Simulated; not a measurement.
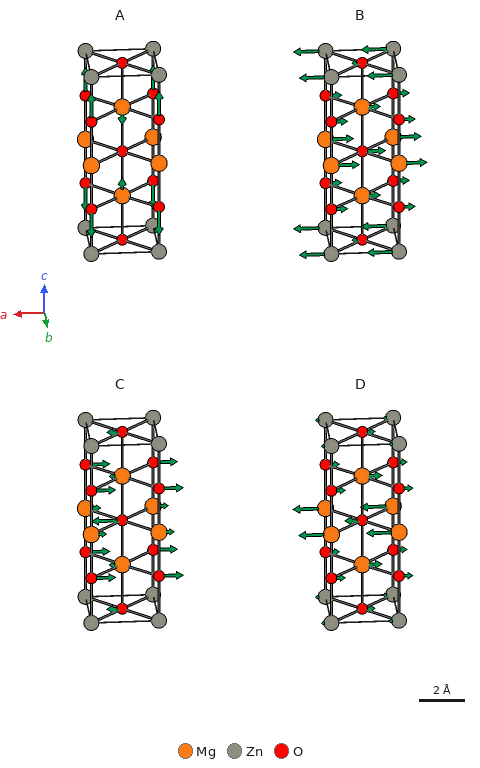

Four optical modes of a crystal of Mg$_{3}$ZnO$_{4}$ at the zone centre, in no order (one member of each degenerate set). The green arrows give the relative displacements of the atoms. A ball-and-stick model of the cell of the calculation, seen from a free direction.

All numbers below come from DFT PBE, scalar-relativistic, plane waves, PAW. (plane-wave cutoff 420 eV; k-point mesh 10 × 10 × 4; occupations gaussian; smearing width 0.05 eV; no spin polarisation)

Frequencies are those without the non-analytic (LO–TO) term.

Question: Rank the modes by frequency, softest first.

Answer: B (140 cm⁻¹), D (250 cm⁻¹), C (398 cm⁻¹), A (586 cm⁻¹). B, E_u: The Zn and O (1c) sublattices move against the Mg (1b) and O (1d) and O (2g) and Mg (2h) sublattices, along a; the kinetic energy is shared as Zn 60 %, Mg 25 %, O 15 %. D, E_u: The Mg (1b) and O (1d) and Zn sublattices move against the Mg (2h) and O (2g) and O (1c) sublattices, along a; the kinetic energy is shared as Mg 76 %, O 21 %, Zn 3 %. C, E_u: The Zn atoms hardly move; the O (1d) and O (1c) and Mg (2h) sublattices move against the O (2g) and Mg (1b) sublattices, along a; the kinetic energy is shared as O 86 %, Mg 14 %. A, A₁g: The Mg (1b) and Zn and O (1c) and O (1d) atoms stay at rest; all motion is along c; atoms of one kind move against one another, with no net shift of any sublattice; the kinetic energy is shared as O 73 %, Mg 27 %.

The PBE phonon run behind this took 80 s of wall time on 2 threads of Intel Xeon Platinum 8488C (Sapphire Rapids), with a peak memory of 0.66 GiB. Command: `dft run input.yaml --threads 2 --pin off --max-ram 5120MiB --backend cpu --events-out ev --progress --plain --runs-dir out`. The host was shared, and the program was a development build.
